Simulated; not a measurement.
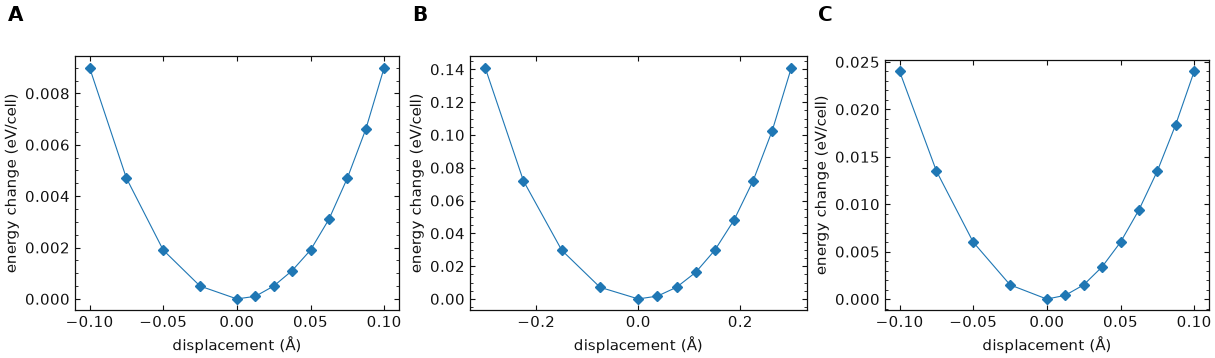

Each panel shows the energy change against displacement for one of these solids: MgSe, Fm-3m (No. 225), 20.2 Å³/atom, moved element Se, direction [0.0, 0.0, -1.0]; YN, Fm-3m (No. 225), 14.5 Å³/atom, moved element Y, direction [0.70711, -0.70711, 0.0]; ZnCu, Pm-3m (No. 221), 12.8 Å³/atom, moved element Zn, direction [-1.0, 0.0, 0.0].

Method: all atoms of one element of a crystal moved along a line, all else fixed, by plane-wave density functional theory with PAW datasets, free energies less that of the undisturbed cell; scalar-relativistic. Level: PBE, no spin polarisation.

Q: Which panel belongs to which solid?

A: A is YN (energy change from 0.0000 eV/cell to 0.0090 eV/cell); B is MgSe (energy change from 0.0000 eV/cell to 0.1410 eV/cell); C is ZnCu (energy change from 0.0000 eV/cell to 0.0240 eV/cell).

For MgSe, limits of the calculation: reference crystal is not relaxed.

For YN, limits of the calculation: reference crystal is not relaxed.

For ZnCu, limits of the calculation: reference crystal is not relaxed.

Time and hardware: 27 of the runs behind this (PBE single point; inputs of 2 atoms) took 1.3 to 42 s of wall time each (median 9.3 s), on one thread of Arm Neoverse N1 or Arm Neoverse V1. The hosts were shared, so the times are rough. The program was a development build.
